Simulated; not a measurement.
Run report: WS2, single-point calculation

The run: single-point calculation of WS2 (slab, 12 atoms in the cell). Method and program: DFT PBE+D3(BJ), scalar-relativistic, plane waves, PAW, no spin polarisation.

The structure derives from an entry of the Crystallography Open Database. It belongs to a series of runs on one base structure; here: the slab at its places in the relaxed adsorbed structure. Figures and captions count atoms from 1; the log counts them from 0 in places.

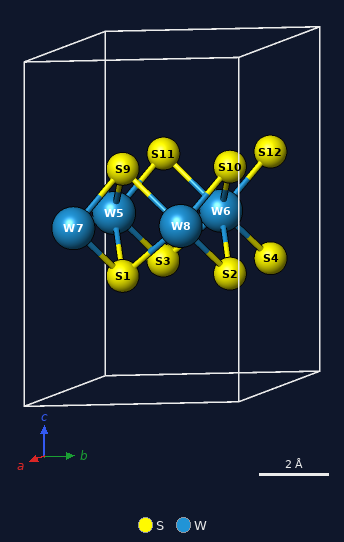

**Figure 1.** The input geometry (ball-and-stick view of the cell of the calculation, with the vacuum cut short, seen slightly off an axis; atoms are numbered from 1 in the order of the input). Near neighbours in the crystal (not all of them lie inside the picture): S has 3 W at 2.41 Å; W has 6 S at 2.41 Å.

Summary:

- outcome: converged
- electrons treated: 104
- free energy: −48769.4257 eV
- vacuum level above the Fermi level, top face: 4.72 eV
- vacuum level above the Fermi level, bottom face: 4.72 eV
- Fermi energy: −0.087 eV
- gap on the k-point mesh: 1.93 eV
- vacuum level above the Fermi level (upper face): 4.72 eV
- largest force (length of the vector): 0.087 eV/Å
- hardware: 2 threads of Arm Neoverse V1, 24 GiB of memory available, shared host
- wall time: 20 s (CPU time 40 s)
- peak memory: 0.99 GiB

Remarks:

Spin–orbit coupling is left out, which matters for W.

Input:
```yaml
crystal:
  lattice:
    - [6.3144062659, 0.0, 0.0]
    - [-3.1572031329, 5.4684362361, 0.0]
    - [0.0, 0.0, 22.3352666296]
  atoms:
    - { symbol: S, position: [0.6666666667, 0.3333333333, 0.3581779493] }
    - { symbol: S, position: [0.6666666667, 0.8333333333, 0.3581779493] }
    - { symbol: S, position: [0.1666666667, 0.3333333333, 0.3581779493] }
    - { symbol: S, position: [0.1666666667, 0.8333333333, 0.3581779493] }
    - { symbol: W, position: [0.3333814951, 0.1671461739, 0.4288231094] }
    - { symbol: W, position: [0.3334829427, 0.6662259177, 0.4286327525] }
    - { symbol: W, position: [0.8335207637, 0.1667295772, 0.4288830036] }
    - { symbol: W, position: [0.8329220437, 0.666520083, 0.4287909007] }
    - { symbol: S, position: [0.6666612112, 0.3333310721, 0.4994832038] }
    - { symbol: S, position: [0.6660942985, 0.8330847796, 0.4993793215] }
    - { symbol: S, position: [0.1668996405, 0.3338789976, 0.4994586539] }
    - { symbol: S, position: [0.1670380858, 0.8328739366, 0.4990636216] }
basis:
  ecutwfc: 420
kpoints:
  mp_grid: { grid: [3, 3, 1] }
hamiltonian:
  xc: pbe
  dispersion: d3bj
scf:
  occupations: { method: gaussian, width: 0.05 }
output:
  forces: true
  eigenvalues: true
  write_density: true
  volumetric_format: npy
efield:
  axis: 3
  dipole_correction: true
  ramp_width: 0.04
```

Run as:
```bash
dft run input.yaml --threads 2 --pin off --max-ram 5120MiB --backend cpu --events-out ev --progress --plain --runs-dir out
```

Log:
```
Engine: dft, aarch64-unknown-linux-gnu
Pseudopotentials: kind: paw
Pseudopotential: S, paw, valence charge 6, recommended cutoff 420 eV (normal), S.paw
Pseudopotential: W, paw, valence charge 14, recommended cutoff 420 eV (normal), W.paw
Functional definition: PBE
  parameter kappa = 0.804
  parameter beta = 0.06672455060314922
  exchange = pbe_x(kappa = kappa, mu = beta*pi^2/3)
  correlation = pbe_c(beta = beta)
Crystal: 12 atoms, lattice volume = 771.235 Å³
Basis set: ecut = 420 eV, 15087 PW (Γ), exchange–correlation on 90×90×300 points (8 copies of the dense FFT grid, shifted against one another)
Bands: 64, of which v1, the nominal top of the filled ones, is band 52 counted from 1 (51 counted from 0)
Symmetry: 1 space group operations
Space group: P1 (ITA 1), of the structure as read, at distance tolerance 9.2e-5 Å
k-points: 5 of 9 (time reversal used)
Non-local potential: S, projectors of the file, l = 0: 2, l = 1: 2, l = 2: 2
Non-local potential: W, projectors of the file, l = 0: 3, l = 1: 2, l = 2: 2, l = 3: 1
PAW form: soft (Blöchl's): semilocal exchange-correlation on the pseudo side does not see the compensation charge
PAW one-centre angular grid: S, 110 points (default); XC on 64 Gauss nodes
PAW one-centre angular grid: W, 590 points (default); XC on 64 Gauss nodes
Initial density: superposition of atomic densities (neutral atoms: chi_scale 0, normalization atom), corrected by the library's trained network
Initial wavefunctions: pseudopotential atomic-orbital guess
Functional: x = pbe(κ = 0.804, μ = 0.2195149727645171), c = pbe(β = 0.06672455060314922)
SCF iter   1: F=—  HF=-48769.405007 eV  |F-HF|=—  |Δ(HF+E_count)|=         —  Δρ=3.14e-3  dr2=1.00e-1  ethr=1.77e-3  p=0.000 e·Å  D=4.34e-5 V/Å  ΔV_dip=-0.00 eV  dr2_dipole=2.63e-7  V_vac-E_F(+/−)=5.04/5.04 eV  ⟨swp⟩=8.6  Hψ=1644  notcnv=0
efield: sawtooth ramp at fractional position 0.9088 (placed from the atoms, in the widest stretch of the axis that holds none; the zero of the levels goes with the place), width 0.0400; the density the first Hamiltonian is built on has a dipole p = 0.000 e·Å; the dipole correction subtracts the counter field D = 4.34e-5 V/Å, which shifts the + side's vacuum level by -0.00 eV against the − side's; the planar-averaged density in the ramp window peaks in size at 1.3e-5 e/Å³
preconditioner: auto → Resta (q_TF=auto, 1.954 Å⁻¹)  ε∞=2.8  [insulator: Δε(μ)=1.929 eV  Ē_g=8.346 eV  σ=0.050 eV  W_gap=1.00  n_scr=78 (ndim 8)  ℏωp=11.3 eV  f_vac=0.694  D(μ)=0.00/eV (n_scr^D=0)  ε∞_Penn≈2.8  vacuum switching on, ρ_ref=5.1e-3 e/Å³]
SCF iter   2: F=—  HF=-48769.419027 eV  |F-HF|=—  |Δ(HF+E_count)|=   1.40e-2  Δρ=1.91e-3  dr2=3.94e-2  ethr=9.63e-5  p=-0.000 e·Å  D=-2.37e-5 V/Å  ΔV_dip=0.00 eV  dr2_dipole=2.67e-7  V_vac-E_F(+/−)=4.79/4.79 eV  ⟨swp⟩=3.4  Hψ=579  notcnv=0  defer=25
SCF iter   3: F=—  HF=-48769.419212 eV  |F-HF|=—  |Δ(HF+E_count)|=   1.85e-4  Δρ=1.09e-3  dr2=4.32e-3  ethr=3.79e-5  p=0.000 e·Å  D=1.45e-5 V/Å  ΔV_dip=-0.00 eV  dr2_dipole=9.94e-8  V_vac-E_F(+/−)=4.83/4.83 eV  ⟨swp⟩=2.0  Hψ=427  notcnv=0  defer=25
SCF iter   4: F=—  HF=-48769.425685 eV  |F-HF|=—  |Δ(HF+E_count)|=   6.47e-3  Δρ=1.72e-4  dr2=1.64e-4  ethr=4.15e-6  p=-0.000 e·Å  D=-7.63e-5 V/Å  ΔV_dip=0.00 eV  dr2_dipole=9.88e-7  V_vac-E_F(+/−)=4.74/4.74 eV  ⟨swp⟩=2.0  Hψ=475  notcnv=0  defer=25
SCF iter   5: F=—  HF=-48769.425867 eV  |F-HF|=—  |Δ(HF+E_count)|=   1.81e-4  Δρ=8.67e-5  dr2=2.16e-4  ethr=1.58e-7  p=0.001 e·Å  D=1.90e-4 V/Å  ΔV_dip=-0.00 eV  dr2_dipole=1.38e-5  V_vac-E_F(+/−)=4.72/4.73 eV  ⟨swp⟩=3.6  Hψ=743  notcnv=0  defer=25
SCF iter   6: F=—  HF=-48769.425848 eV  |F-HF|=—  |Δ(HF+E_count)|=   1.88e-5  Δρ=1.98e-5  dr2=8.18e-6  ethr=1.58e-7  p=-0.000 e·Å  D=-4.65e-5 V/Å  ΔV_dip=0.00 eV  dr2_dipole=2.10e-7  V_vac-E_F(+/−)=4.72/4.72 eV  ⟨swp⟩=2.0  Hψ=419  notcnv=0  defer=25
SCF iter   7: F=—  HF=-48769.425672 eV  |F-HF|=—  |Δ(HF+E_count)|=   1.76e-4  Δρ=6.27e-6  dr2=6.75e-7  ethr=7.87e-9  p=-0.000 e·Å  D=-7.63e-6 V/Å  ΔV_dip=0.00 eV  dr2_dipole=4.20e-8  V_vac-E_F(+/−)=4.72/4.72 eV  ⟨swp⟩=2.2  Hψ=479  notcnv=0  defer=25
SCF iter   8: F=—  HF=-48769.425672 eV  |F-HF|=—  |Δ(HF+E_count)|=   5.01e-9  Δρ=4.39e-6  dr2=6.54e-7  ethr=9.62e-11  p=-0.000 e·Å  D=-3.78e-5 V/Å  ΔV_dip=0.00 eV  dr2_dipole=9.33e-8  V_vac-E_F(+/−)=4.72/4.72 eV  ⟨swp⟩=15.2  Hψ=1860  notcnv=0
SCF iter   9: F=-48769.425672 eV  HF=-48769.425672 eV  |F-HF|=3.19e-9  |Δ(HF+E_count)|=   3.35e-8  Δρ=1.02e-6  dr2=1.49e-8  ethr=9.62e-11  p=-0.000 e·Å  D=-1.92e-5 V/Å  ΔV_dip=0.00 eV  dr2_dipole=1.18e-9  V_vac-E_F(+/−)=4.72/4.72 eV  ⟨swp⟩=4.0  Hψ=1395  notcnv=0
SCF 1 converged in 9 iterations: F = -48769.425672 eV  dr2 = 1.49e-8
  greatest PAW one-centre occupation: 1.000 electrons in one spin orbital (limit 2), on the W atom at site 7 (counted from 0), in its partial waves of l = 0
```

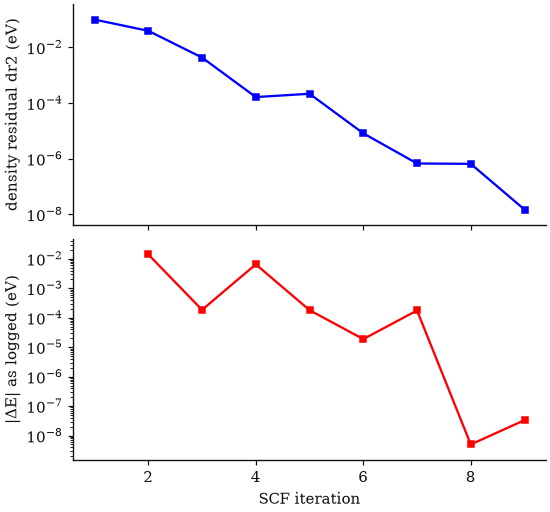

**Figure 2.** Convergence of the self-consistent field: density residual dr2 and size of the energy change against the SCF iteration. The residual falls almost steadily, with no more than small rises.

```
SCF converged after 9 iterations
Free energy (F): -48769.425672 eV
Harris-Foulkes:  -48769.425672 eV  (|F-HF|=3.19e-9)
Internal energy: -48769.425672 eV  (E = F + TS)
E sigma→0 (E₀):  -48769.425672 eV
Fermi energy:    -0.086619 eV
Dipole field:    D = -0.000043 V/Å  (p = -0.000182 e·Å, saw-weighted, corrected)
Work function:   Φ+ = 4.7181 eV   Φ− = 4.7172 eV
Levels:          The Fermi level and band energies are counted from a zero that moves with the ramp; work functions are not
--- Per-component energies (eV) ---
  E_band       = -2006.347213
  E_kinetic    = 2665.695856
  E_local      = -74448.712277  (includes V_loc(G=0)·N_el)
  E_nonlocal   = 229.191003
  E_hartree    = 35873.967671
  E_xc         = -1848.650149
  E_vxc        = -1660.057632  (∫ρ·V_xc dr)
  E_paw        = -39052.545436  (= ΣΔE_a)
  E_vpaw       = -540.405182  (= ΣTr[D̂ρ^β])
  E_aug_tail   = -0.000248  (compensation charges beyond the density's cutoff)
  E_efield     = 0.000000  (sawtooth field / dipole correction)
  E_vefield    = -0.000006  (∫n·V_field dr)
  E_ewald      = 27815.355161
  E_disp       = -3.727252  (pairwise vdW)
  E_smearing   = -0.000000  (= −TS)
  E_closure    = -0.000000  (closes the sum)
  Σ components = -48769.425672   (vs F -48769.425672, Δ=0.00e0)
--- Forces (eV/Å), atoms counted from 1 ---
  atom   1  S      0.00511824    -0.00718031     0.01931270
  atom   2  S      0.01463263     0.02074785    -0.01428696
  atom   3  S     -0.00753255    -0.02644649    -0.02282819
  atom   4  S     -0.01266907     0.01029002     0.00583479
  atom   5  W      0.03778305    -0.05114377    -0.02696598
  atom   6  W     -0.03996821     0.04640249     0.02375569
  atom   7  W     -0.03319222    -0.00261236    -0.03966405
  atom   8  W      0.04344817     0.00305310    -0.01616363
  atom   9  S     -0.00546430     0.00480238    -0.01349183
  atom  10  S      0.03194621     0.00814955     0.01023788
  atom  11  S      0.00705550    -0.03067440     0.00136756
  atom  12  S     -0.04115742     0.02461217     0.07293255
  max |Σ_I F_I| component: 4.05e-5 eV/Å
--- Band table (eV; the first three rows and the last of 5) ---
  k-point 0: bands = ["-74.9765", "-74.9585", "-74.9583", "-74.9558", "-39.4533", "-39.4525", "-39.4517", "-39.2755", "-39.2084", "-39.2081", "-39.2076", "-39.1781", "-39.1771", "-39.1759", "-39.0918", "-39.0918", "-15.8892", "-14.2554", "-13.6935", "-13.6918", "-13.6896", "-13.4753", "-13.4694", "-13.4642", "-7.6029", "-7.6024", "-7.6009", "-7.4799", "-6.2770", "-6.2741", "-6.2714", "-5.5134", "-5.5101", "-5.5090", "-4.4513", "-4.4495", "-4.4482", "-3.8621", "-3.8619", "-3.2608", "-3.2552", "-3.2512", "-3.2322", "-2.6139", "-2.6129", "-2.2635", "-2.2606", "-2.2529", "-2.0025", "-2.0016", "-1.9986", "-1.1918", "1.8927", "1.8935", "1.9077", "1.9126", "1.9158", "2.0249", "2.0253", "2.3211", "2.3230", "2.3261", "2.9803", "2.9992"]
  k-point 1: bands = ["-74.9718", "-74.9625", "-74.9584", "-74.9564", "-39.4080", "-39.4070", "-39.3643", "-39.2587", "-39.2250", "-39.2239", "-39.2238", "-39.2083", "-39.2078", "-39.1840", "-39.1559", "-39.1133", "-15.4359", "-14.3692", "-14.0860", "-13.7181", "-13.7157", "-13.6976", "-13.4517", "-13.4484", "-7.0558", "-7.0532", "-6.9584", "-6.8678", "-6.3451", "-6.3406", "-5.6167", "-5.5682", "-5.3355", "-5.3310", "-4.8716", "-4.5909", "-4.5860", "-4.2609", "-4.1046", "-3.8495", "-3.8454", "-3.4279", "-3.2302", "-3.0893", "-3.0770", "-3.0269", "-2.5938", "-2.4754", "-2.2953", "-1.6692", "-1.6494", "-1.4799", "1.2903", "1.5231", "1.5282", "1.5437", "1.5734", "1.6979", "1.8021", "2.3412", "2.3424", "2.6035", "2.6123", "2.6163"]
  k-point 2: bands = ["-74.9718", "-74.9625", "-74.9584", "-74.9564", "-39.4076", "-39.4074", "-39.3643", "-39.2587", "-39.2250", "-39.2242", "-39.2234", "-39.2083", "-39.2078", "-39.1840", "-39.1559", "-39.1133", "-15.4359", "-14.3692", "-14.0860", "-13.7187", "-13.7153", "-13.6975", "-13.4507", "-13.4494", "-7.0549", "-7.0541", "-6.9583", "-6.8678", "-6.3440", "-6.3416", "-5.6167", "-5.5682", "-5.3340", "-5.3325", "-4.8717", "-4.5899", "-4.5869", "-4.2609", "-4.1046", "-3.8484", "-3.8465", "-3.4279", "-3.2302", "-3.0859", "-3.0806", "-3.0265", "-2.5938", "-2.4754", "-2.2953", "-1.6633", "-1.6553", "-1.4799", "1.2903", "1.5238", "1.5293", "1.5418", "1.5739", "1.6974", "1.8021", "2.3408", "2.3429", "2.6039", "2.6131", "2.6157"]
  k-point 4: bands = ["-74.9718", "-74.9625", "-74.9583", "-74.9565", "-39.4082", "-39.4068", "-39.3644", "-39.2587", "-39.2250", "-39.2249", "-39.2227", "-39.2081", "-39.2080", "-39.1840", "-39.1559", "-39.1133", "-15.4359", "-14.3691", "-14.0860", "-13.7172", "-13.7168", "-13.6975", "-13.4554", "-13.4447", "-7.0574", "-7.0517", "-6.9581", "-6.8679", "-6.3439", "-6.3421", "-5.6167", "-5.5680", "-5.3350", "-5.3315", "-4.8716", "-4.5887", "-4.5878", "-4.2614", "-4.1044", "-3.8511", "-3.8440", "-3.4280", "-3.2296", "-3.0882", "-3.0778", "-3.0272", "-2.5937", "-2.4755", "-2.2956", "-1.6713", "-1.6470", "-1.4801", "1.2899", "1.5202", "1.5280", "1.5479", "1.5724", "1.6985", "1.8026", "2.3405", "2.3434", "2.6037", "2.6141", "2.6154"]
```

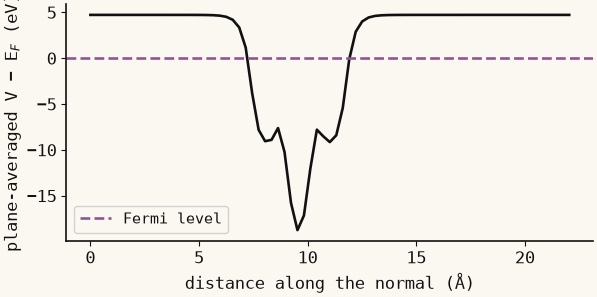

**Figure 3.** Plane average of the electrostatic potential energy of an electron across the cell, from the Fermi level. The vacuum level lies 4.72 eV above the Fermi level.

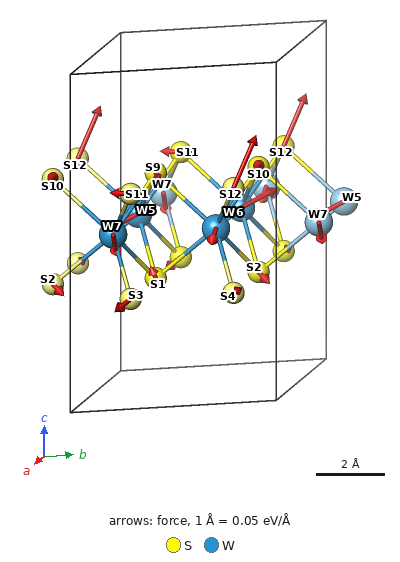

**Figure 4.** Forces on the atoms as red arrows (ball-and-stick view of the cell of the calculation, with the vacuum cut short, seen slightly off an axis; neighbours outside the cell are drawn fainter; atoms are numbered from 1 in the order of the input). The largest act on S12 (0.09 eV/Å); W5, W6 (0.07 eV/Å); W7, W8 (0.05 eV/Å); S3, S10 (0.04 eV/Å), among others. The geometry is not a stationary point of this energy.

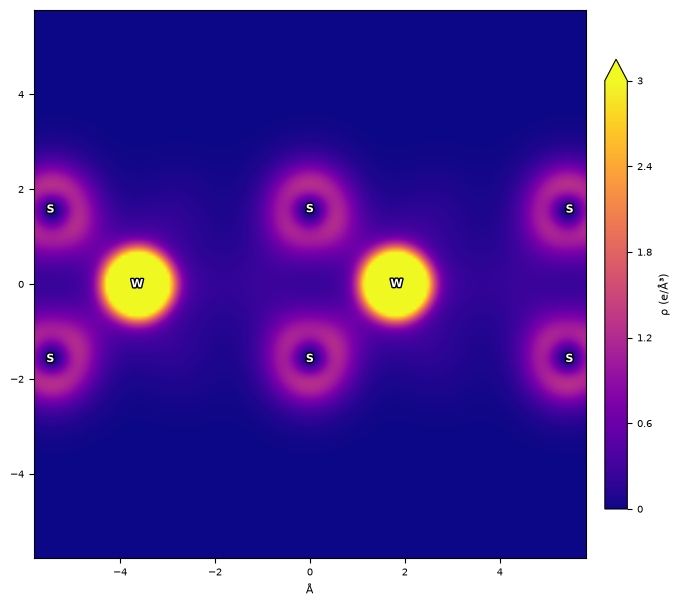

**Figure 5.** Valence pseudo-density on the (110) plane of the calculation cell, a cut from vacuum to vacuum. The section cuts through S and W sites. W–S (2.41 Å): the density is about 0.63 e/Å³ at the midpoint. The density dies away to nearly zero in the vacuum. The fields are those of the smooth PAW valence density.

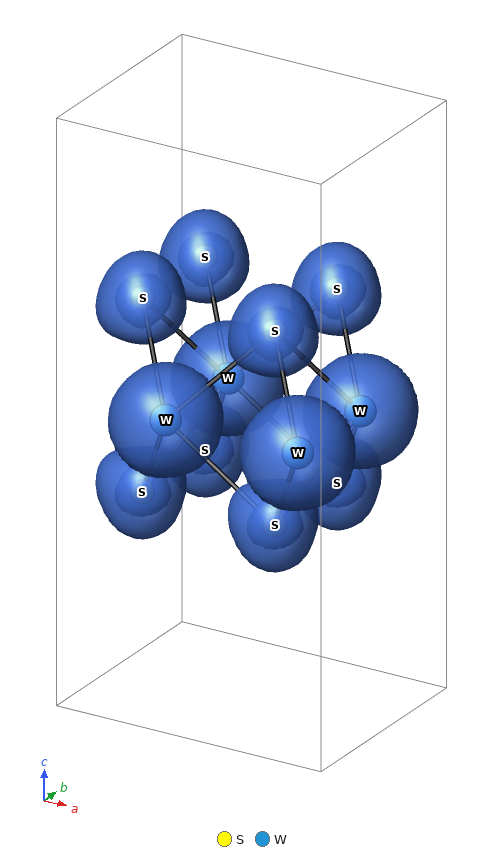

**Figure 6.** Isosurface of the valence charge density (pseudo) at 1 e/Å³ (blue), seen slightly off an axis. Sticks mark near contacts. At this value the density breaks into separate islands; it holds about 45 % of the electrons treated as valence (semicore included). It is pinched off along the W–S (2.41 Å) contacts. On the grid the lowest density along these lines, outside the cores, is 0.63 e/Å³ (W–S, 2.41 Å).
